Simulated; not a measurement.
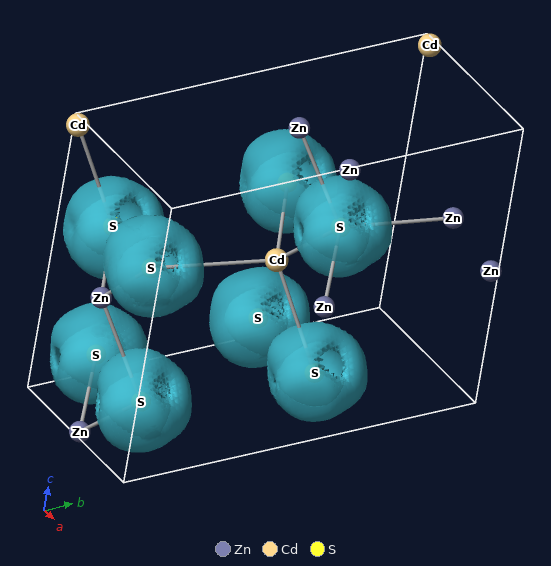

*Zn₃CdS₄. Isosurface of the electron localisation function at 0.8 (cyan), seen slightly off an axis. Only the valence region is drawn (cores and ρ < 0.01 e/Å³ removed). Sticks mark near contacts.*

Space group P1; a cell that goes back to a database of computed crystals (as listed there, or changed since), not necessarily the ambient phase; not relaxed (largest force 1.5 eV/Å).

These are results of DFT PBE, scalar-relativistic, plane waves, PAW, not measurements.

Question: Where are the electrons localised?

Answer: At this value the surface marks out eight regions wrapped around S (the valence shell of each), counted in one cell of 16 atoms. Regions shared between cells count once. Along the contacts the grid gives the following. Zn–S (2.18 Å): the ELF peaks at about 0.90 in the valence shell of S, 0.8 Å from its nucleus, and is about 0.60 at the midpoint. Cd–S (2.43 Å): the ELF peaks at about 0.85 in the valence shell of S, 0.8 Å from its nucleus, and is about 0.35 at the midpoint.

Question: Does the calculation give a band gap?

Answer: It is gapped, with a Kohn–Sham gap of 1.7 eV at the computed k-points (the band edges may lie off the mesh, which would make the gap smaller).

The PBE single point behind this (16 atoms in its input) took 23 s of wall time on 4 threads (processor not recorded). Command: `dft run input.yaml --threads 4 --pin off --max-ram 5120MiB --backend cpu --events-out ev --progress --plain --runs-dir out`. The program was a development build.
